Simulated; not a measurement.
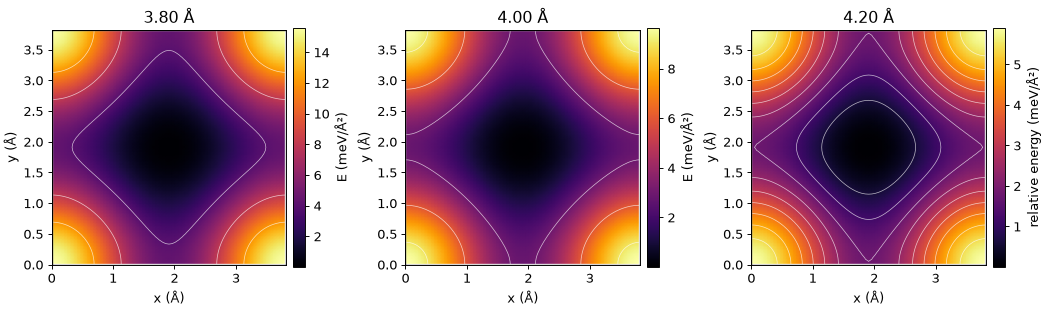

Three maps of one series, each from its own lowest grid point and on its own colour scale; the layer distance changes from map to map. A bilayer of two SnO sheets, the upper one turned by 180 degrees about the normal (8 atoms in the cell). The upper layer of a bilayer is slid over the lower one; relaxed at each slide: nothing; the origin of the map has Sn5 above Sn4. Places are given modulo a cell vector. The map is drawn in real space over the plane of the slide. The grid has 8 × 8 points. Energies are in meV/Å², from the lowest grid point. At a held distance the lowest stacking need not be the one that binds best once the distance relaxes. These are results of an electronic-structure code, DFT PBE+D3(BJ), scalar-relativistic, plane waves, PAW, not measurements. Settings: cutoff 420 eV, k-mesh 7×7×1, gaussian smearing 0.05 eV, no spin polarisation.

In the figure: a smooth colour map with a few white contour lines, the outline of one cell of the plane. Between grid points the surface is interpolated.

The span runs from the lowest to the highest grid point; passes are read from the interpolated surfaces.

| layer distance | lowest grid point | span (meV/Å²) | easiest pass (meV/Å²) |
| --- | --- | --- | --- |
| 3.80 Å | Sn above Sn of a deeper plane, the O behind them above O | 15.6 | 4.4 |
| 4.00 Å | Sn above Sn of a deeper plane, the O behind them above O | 9.7 | 2.8 |
| 4.20 Å | Sn above Sn of a deeper plane, the O behind them above O | 5.9 | 1.8 |

One more map of the series was computed, for the layer distance 4.25 Å. What do you expect for it?

Answer. A straight line of ln(span) against the layer distance through the 3 maps has the slope −2.4 per Å (a decay length of 0.41 Å) and gives 5.24 meV/Å² at 4.25 Å. The computed span is 5.22 meV/Å², below the fit by 0 %. The lowest grid point is Sn above Sn of a deeper plane, the O behind them above O, as for 3.80 Å, 4.00 Å and 4.20 Å. The easiest pass out of the lowest well is about 1.6 meV/Å².

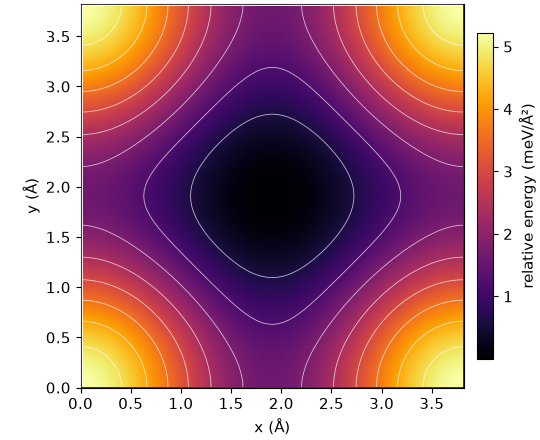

The map for 4.25 Å.

PAW datasets: the set soft_1.

Time and hardware: 4 timed runs behind this (inputs of 8 atoms) took 3.8 to 15 min of wall time each, on one thread of various Arm Neoverse and Intel Xeon processors. Launch command: `dft run input.yaml --threads 1 --pin off --max-ram 3072MiB --backend cpu --events-out ev --progress --plain --runs-dir out`. The hosts were shared with other jobs. The program was a development build.
